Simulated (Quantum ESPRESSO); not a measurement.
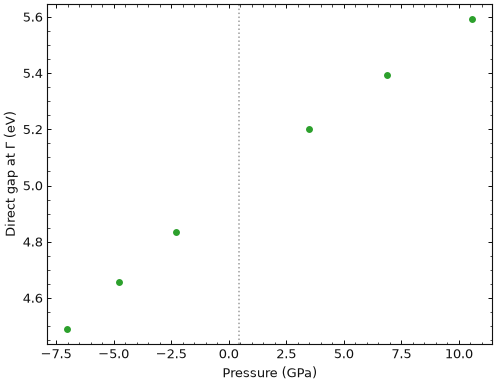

Direct gap at Γ. One run is left out (dotted line).

System: Al2O3, space group P-6m2, 5 atoms in the cell. The cell is scaled at fixed shape and fractional positions. At 13.45 Å³/atom, a = 2.884 Å, c = 9.337 Å (hexagonal axes). Level of theory: PBE, SSSP 1.3 efficiency PBE, no spin polarisation, no spin-orbit coupling, 11×11×3 k mesh, 748 eV cutoff; code Quantum ESPRESSO 7.5.

| pressure | Γ (eV) | volume (Å³/atom) |
| --- | --- | --- |
| −7.0 GPa | 4.49 | 14.26 |
| −4.8 GPa | 4.66 | 13.99 |
| −2.3 GPa | 4.83 | 13.72 |
| 3.5 GPa | 5.20 | 13.18 |
| 6.9 GPa | 5.39 | 12.92 |
| 10.6 GPa | 5.59 | 12.65 |

### Estimate the values at 0.5 GPa.

A fit through the other points gives 5.01 eV at Γ (a parabola). The run itself gives 5.01 eV, within 0.01 eV of the estimate.

The smallest gap over all k points computed is 4.28, 4.44, 4.61, 4.78, 4.95, 5.13 and 5.32 eV in turn; it lies up to 0.27 eV under the lowest value plotted. LDA, GGA and most meta-GGA functionals understate gaps. The usual form of Al2O3 is corundum. The mesh misses K and H, where a smaller gap can lie.

Timing: 7 timed runs behind this (PBE single point; inputs of 5 atoms) took 46 to 70 s of wall time each (median 51 s), on one thread of Intel Xeon Platinum 8259CL (Skylake/Cascade Lake). Launch command: `OMP_NUM_THREADS=1 pw.x -in pw.in > pw.out`. The hosts were shared, so the times are rough.
